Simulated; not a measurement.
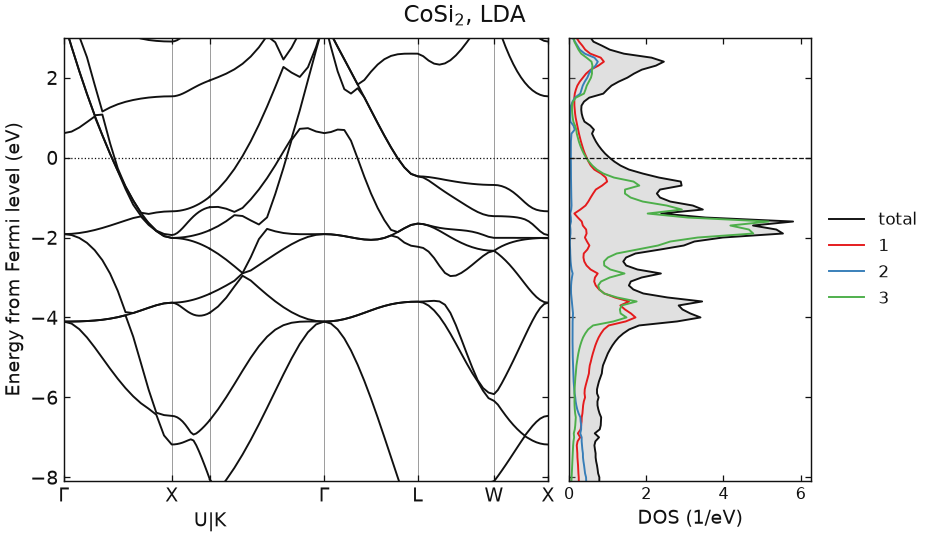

Band structure and density of states. Energies are counted from the Fermi level. The partial curves are projected on Löwdin-orthogonalised atomic shells.

Structure: CoSi2, space group Fm-3m, 3 atoms in the cell.

Method: DFT LDA, scalar-relativistic, plane waves, PAW, no spin polarisation, 14×14×14 k mesh, 420 eV cutoff.

Q: Assign each number in the legend. The candidates: Co 3d, Si 3p, Si 3s.

A: 1 is Si 3p; 2 is Si 3s; 3 is Co 3d.

Q: Metal, semiconductor or insulator?

A: A metal: 3 bands cross the Fermi level along this path.

The run has no spin polarisation, so a magnetic state may lie lower. The cell is at −9 GPa in this functional.

Run time: the LDA single point behind this (3 atoms in its input) took 38 s (wall time) on one thread of Arm Neoverse V2. The host was shared, and the program was a development build.
